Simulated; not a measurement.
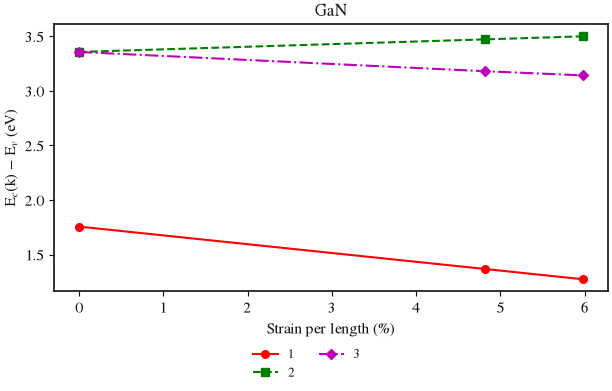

Lowest conduction level at each named k point, counted from the valence-band top at Γ. The curves are numbered.

System: zincblende GaN, space group F-43m (No. 216), 2 atoms in the primitive cell, relaxed with r2SCAN; unstrained, cubic a = 4.498 Å. The cell is strained along z with the other two lengths held; symmetry fixes the atoms. Points keep the names of the unstrained cell; those that the strain makes unlike carry their directions on the cubic axes x, y, z. PBE, built-in PAW set, no spin polarisation, no spin-orbit coupling, 10×10×10 k mesh, 420 eV cutoff, Fermi-Dirac smearing of 0.02 eV.

Q: Which curve belongs to which k point: X [001], X [100]/[010] and Γ?

A: 1 is Γ; 2 is X [001]; 3 is X [100]/[010]. Γ falls by 0.49 eV, X [100]/[010] falls by 0.22 eV and X [001] rises by 0.14 eV.

Q: Which of these conduction levels is lowest, and does that change?

A: The lowest is the one at Γ, over the whole range, so among these points the gap stays direct.

The strain splits the threefold valence top at Γ, and levels count from its highest part. LDA, GGA and most meta-GGA functionals understate gaps. The usual form of GaN is wurtzite.

Timing: 3 timed runs behind this (PBE single point; inputs of 2 atoms) took 0.56 to 1.9 s of wall time each, on 4 threads of Arm Neoverse N1 or Arm Neoverse V2. Launch command of the longest: `dft run input.yaml --threads 4 --pin off --max-ram 3686MiB --backend cpu --events-out ev --progress --plain --runs-dir out`. The hosts were shared, and the program was a development build.
